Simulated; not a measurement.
Ba2HN (space group R-3m, No. 166). Coordinates: coordinates from a relaxation with DFT, PAW plane waves, pbe.

```cif
data_structure
_symmetry_space_group_name_H-M 'R-3m:H'
_symmetry_Int_Tables_number 166
_cell_length_a 4.0232
_cell_length_b 4.0232
_cell_length_c 20.7505
_cell_angle_alpha 90.000
_cell_angle_beta 90.000
_cell_angle_gamma 120.000
_cell_volume 290.87
loop_
_atom_site_label
_atom_site_type_symbol
_atom_site_symmetry_multiplicity
_atom_site_Wyckoff_symbol
_atom_site_fract_x
_atom_site_fract_y
_atom_site_fract_z
_atom_site_occupancy
N1 N 3 b 0.33333 0.66667 0.16667 1
Ba1 Ba 6 c 0.00000 0.00000 0.23914 1
H1 H 3 a 0.00000 0.00000 0.00000 1
```

Describe the stacking along c, naming the columns A, B, C as they first turn up.

H(A) – Ba(B) – N(C) – Ba(A) – H(B) – Ba(C) – N(A) – Ba(B) – H(C) – Ba(A) – N(B) – Ba(C) (twelve layers in 20.75 Å).

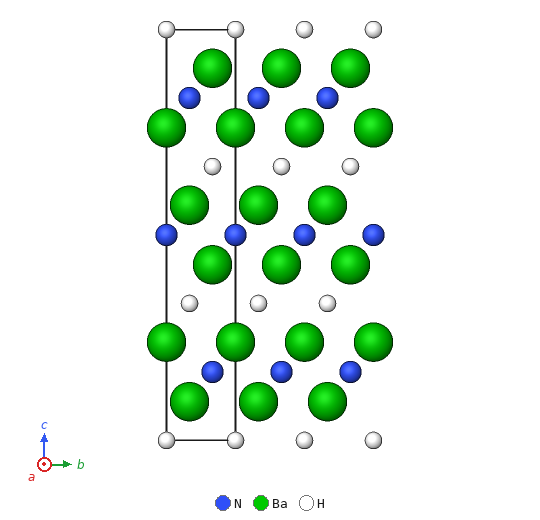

The picture looks along a close-packed row of the hexagonal mesh; c points upwards. Every atom sits on one of the three columns of the mesh; call them A, B, C in the order in which they first turn up. The sequence starts with the first layer at or above the cell's origin.

Run time: the run behind this (4 atoms in its input) took 20 s of wall time on 2 threads (processor not recorded). Command: `dft run input.yaml --threads 2 --pin off --max-ram 2560MiB --backend cpu --events-out ev --progress --plain --runs-dir out`. The program was a development build.
